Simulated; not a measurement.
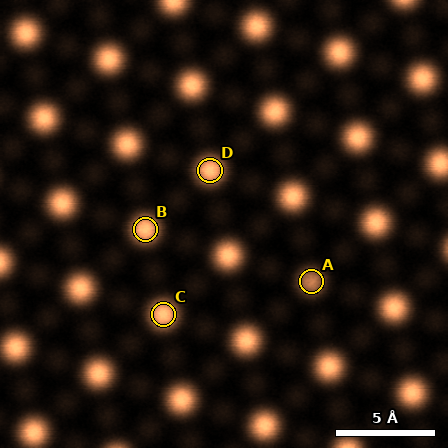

HAADF-like image of Cs$_{2}$NaYCl$_{6}$ (Fm-3m, No. 225) along [111]. Simulation: incoherent imaging, intensity Z^1.7 per atom, probe width 1.20 Å, thin sample. The probe carries 25 % of its weight in a tail 2.5 times as wide. Shot noise and a slight drift were added.

The sample is 1 repeat (18.9 Å) thick. One point defect was put into the perfect crystal, without relaxing the atoms around it. Brightness is counted from the darkest point of the image. Host structure: the geometry relaxed with DFT, PAW plane waves, pbe.

Which ringed column holds the defect, and does it scatter more or less than its equals?

A; it scatters less. The column holds 4 atoms (2 Cs + Y + Na) through the sample, and one Cs site holds Na (an antisite), so its peak drops to about 65 % of that of its equals.

Timing: the run behind this (10 atoms in its input) took 53 s on 2 threads of Arm Neoverse V1, with a peak memory of 0.69 GiB. The host was shared with other jobs. The program was a development build.
